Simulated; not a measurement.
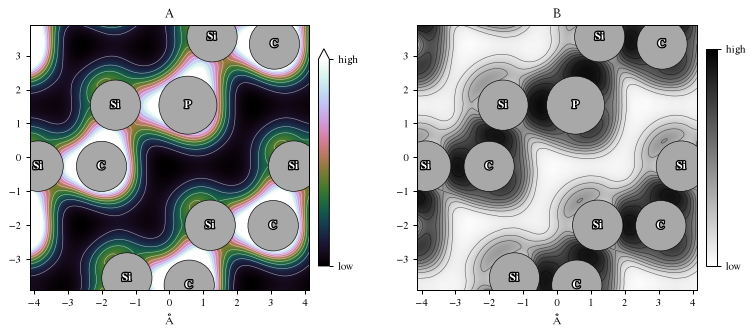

Si16PC15 (cell charge +1, with a compensating background) (cell with a defect): 2 fields on the (11̄0) plane of the calculation cell, with unlabelled colour scales. Grey discs cover the atomic cores.

Method: DFT PBEsol, scalar-relativistic, plane waves, PAW.

> The panels show electron localisation function and valence pseudo-density in some order. Assign them.

Panel A: valence pseudo-density. Panel B: electron localisation function. From the grid: Si–C (1.85 Å): ρ at the midpoint is about 0.92 e/Å³; the ELF peaks at about 0.95 between the atoms (a covalent bond). Si–P (2.14 Å): ρ is about 0.82 e/Å³ halfway; the ELF peaks at about 0.95 between the atoms; a covalent bond.

Timing: a run of the PBEsol relaxation behind this (32 atoms in its input) took 4.8 s of wall time on 8 threads of AMD EPYC 7B13 (Zen 3), with a peak memory of 0.73 GiB. The host was shared, and the program was a development build.
